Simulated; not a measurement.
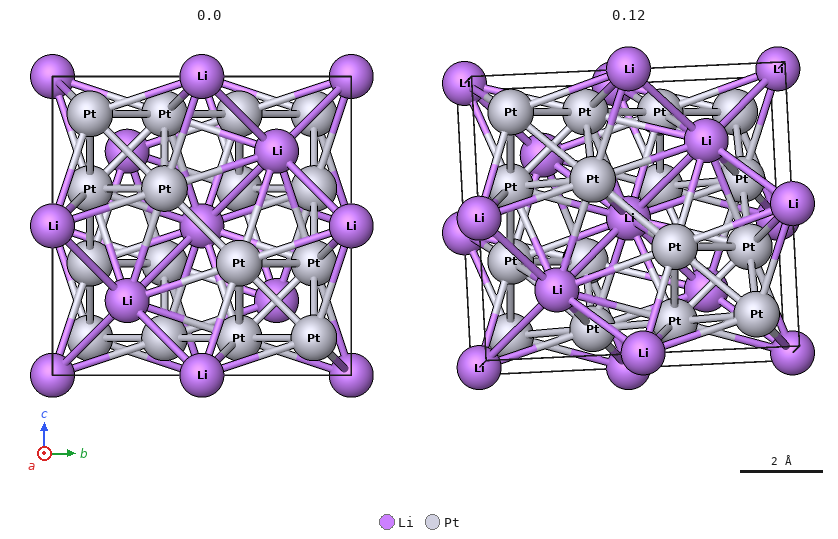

Solid LiPt2 (set up in Fd-3m), under shear of c along a (cell held, atoms relaxed), with energies (extrapolated to zero smearing) counted from the relaxed crystal, which is the row at zero. The picture shows the first and the last member. Style: ball-and-stick. Shown: the conventional cell (4 times the calculation's cell), along the a axis. Lengths and directions refer to the drawn axes.

Computed with an electronic-structure code: DFT PBEsol, scalar-relativistic, plane waves, PAW. Set-up: plane-wave cutoff 420 eV; k-point mesh 8 × 8 × 8; occupations gaussian; smearing width 0.1 eV; no spin polarisation; atoms relaxed in a fixed cell; force threshold 0.008 eV/Å.

```csv
strain,energy (meV/atom),a (Å),b (Å),c (Å)
0.0,0.00,7.348,7.348,7.348
0.02,1.42,7.348,7.408,7.288
0.04,5.68,7.350,7.469,7.229
0.06,12.72,7.352,7.530,7.170
0.08,?,?,?,?
0.12,50.01,7.365,7.716,6.997
```

**Fill in the missing row.**

A parabola through three neighbouring rows (0.04, 0.06, 0.12) gives, with Lagrange weights, (−0.5000)(5.68) + (1.3333)(12.72) + (0.1667)(50.01) = 22.46 meV/atom. The calculation gives 22.52 meV/atom (a = 7.355 Å, b = 7.591 Å, c = 7.112 Å). The estimate is 0.06 meV/atom too low. From the first member to the last: Li–Pt 3.046 → 3.220 Å, Li–Pt 3.046 → 2.875 Å, Li–Pt 3.046 → 3.189 Å.

The whole series:

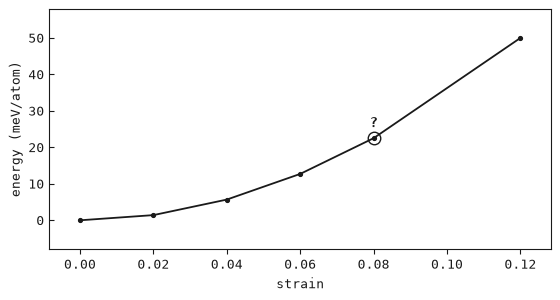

Each member starts from this one structure; whether another phase lies lower wasn't checked.

Wall-clock times with 6 atoms in the input, where recorded: PBEsol single point, 6.9 s on one thread of Arm Neoverse V2; PBEsol relaxation (5 runs), 29 to 31 s each on one thread of AMD EPYC 9R45 (Zen 5). Launch command: `dft run input.yaml --threads 1 --pin off --max-ram 2560MiB --backend cpu --events-out ev --progress --plain --runs-dir out`. This isn't a like-for-like benchmark. The hosts were shared with other jobs. The program was a development build.
